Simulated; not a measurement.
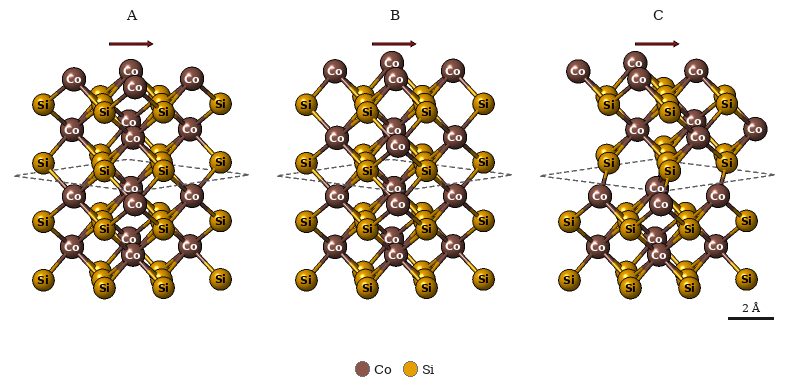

A scan of solid CoSi$_{2}$ (Fm-3m): the crystal above a cut along the (0 0 1) plane of the conventional cell (between a plane of Co below and one of Si above, 1.33 Å apart) is slid rigidly by fractions of an in-plane lattice vector 5.31 Å long (a generalised stacking fault). One cut stands in each cell, which starts 10.6 Å high; nothing is relaxed, and the dashed outline marks the cut, the arrow on top the direction of slip. The picture is a ball-and-stick view of the layers on both sides of the cut, seen from the side, nearly along the cut plane.

Theory: DFT PBEsol, scalar-relativistic, plane waves, PAW. Set-up: plane-wave cutoff 420 eV; k-point mesh 12 × 12 × 5; occupations gaussian; smearing width 0.15 eV; no spin polarisation. Energies (free energies at the smearing named) are counted from the relaxed crystal.

Order these geometries by energy, lowest first.

Lowest first: A (the slip 0.00, 0 mJ/m²), B (the slip 0.50, 663 mJ/m²), C (the slip 0.333, 2772 mJ/m²). Over the whole scan: the curve starts and ends at zero, since a full lattice vector restores the crystal. Its highest computed point is 2772 mJ/m² at slip 0.333 and 0.667. The points are too sparse to place its extrema closely. Relaxation across the fault would lower the values.

Limits of the set-up: an element that often carries a moment was run without spin polarisation.

Time and hardware: 5 of the runs behind this (PBEsol single point; inputs of 12 atoms) needed 27 s to 2 min of wall time each (median 1.8 min), on 2 threads of Arm Neoverse V1. Launch command: `dft run input.yaml --threads 2 --pin off --max-ram 5120MiB --backend cpu --events-out ev --progress --plain --runs-dir out`. The hosts were shared, so the times are rough. The program was a development build.
